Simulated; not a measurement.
RbBr

Input

```
crystal:
  lattice:
    - [4.1929021031, 0.0, 0.0]
    - [0.0, 4.1929021031, 0.0]
    - [0.0, 0.0, 4.1929021031]
  atoms:
    - { symbol: Rb, position: [0.0, 0.0, 0.0] }
    - { symbol: Br, position: [0.5, 0.5, 0.5] }
basis:
  ecutwfc: 420
kpoints:
  mp_grid: { grid: [6, 6, 6] }
hamiltonian:
  xc: pbe
  pseudopotentials: { kind: paw }
scf:
  occupations: { method: gaussian, width: 0.05 }
output:
  forces: true
  stress: true
  eigenvalues: true
  write_density: true
  write_potential: true
  elf: true
  volumetric_format: npy
```

Launched as:

```sh
dft run input.yaml --threads 1 --pin off --max-ram 2048MiB --backend cpu --events-out ev --progress --plain --runs-dir out
```

Below, planes, directions and counts refer to the conventional cell (a = 4.19 Å, b = 4.19 Å, c = 4.19 Å, α = 90.00°, β = 90.00°, γ = 90.00°).

Space group Pm-3m; a structure from a database of computed crystals, not necessarily the ambient phase.

Computed with DFT PBE, scalar-relativistic, plane waves, PAW.

Core electrons are frozen (PAW), and the valence fields are smoothed inside the atomic spheres.

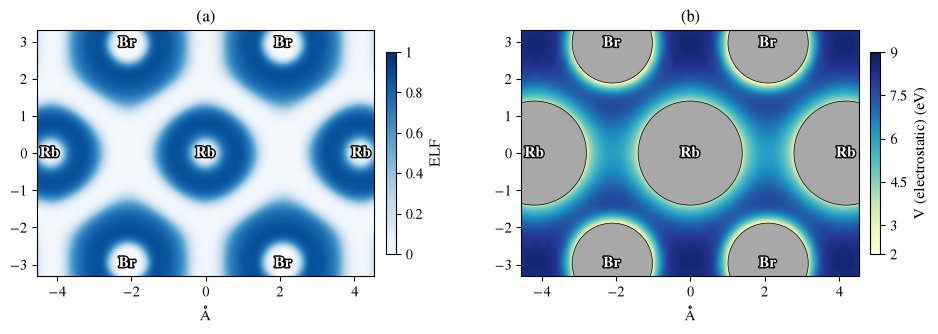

Figure 1. (a) electron localisation function; (b) electrostatic potential (local pseudopotential plus Hartree) felt by an electron on the (011) plane of the conventional cell. Grey discs cover the atomic cores in the potential map.

Q: Read the bonding off the picture.

A:
- The plane passes through Rb and Br nuclei.
- Rb–Br (3.63 Å): the ELF is about 0.05 at the midpoint: an ionic contact with no shared pair.
- The features right at Rb lie inside the PAW spheres, where the map follows smoothed inner orbitals and isn't to be read closely.
- Outside the cores the potential energy rises away from the atoms and is highest about 1.9 Å from the nearest atoms; its zero is arbitrary.

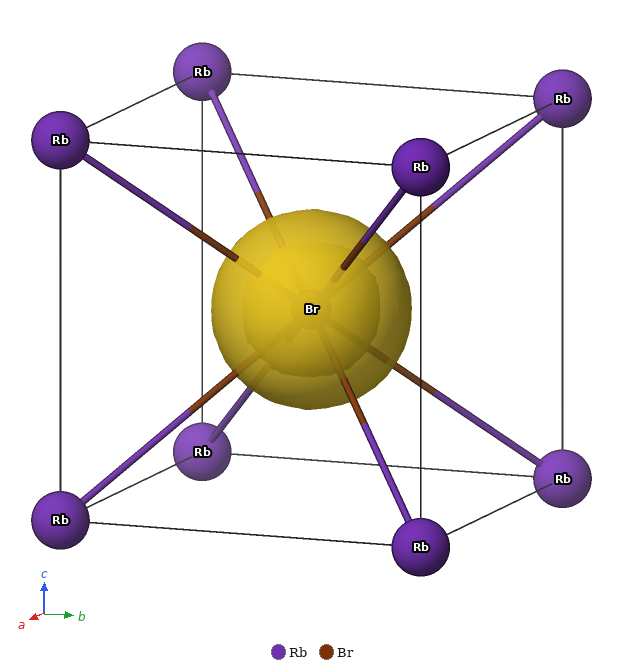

Figure 2. Isosurface of the ELF at 0.85 (yellow), seen slightly off an axis. Core shells and regions of very low density are left out. Sticks mark near contacts.

Q: What do the ELF domains correspond to?

A: At this value the surface marks out one region wrapped around Br (its valence shell), counted in one cell of 2 atoms. Regions shared between cells count once.

Q: Does the calculation give a band gap?

A: It is gapped, with a Kohn–Sham gap of 3.9 eV on the k-point mesh, an upper bound to the gap of this method.

Time and hardware: the PBE single point behind this (2 atoms in its input) needed 3.1 s (wall time) on one thread of Arm Neoverse N1, with a peak memory of 0.29 GiB. The host was shared with other jobs. The program was a development build.
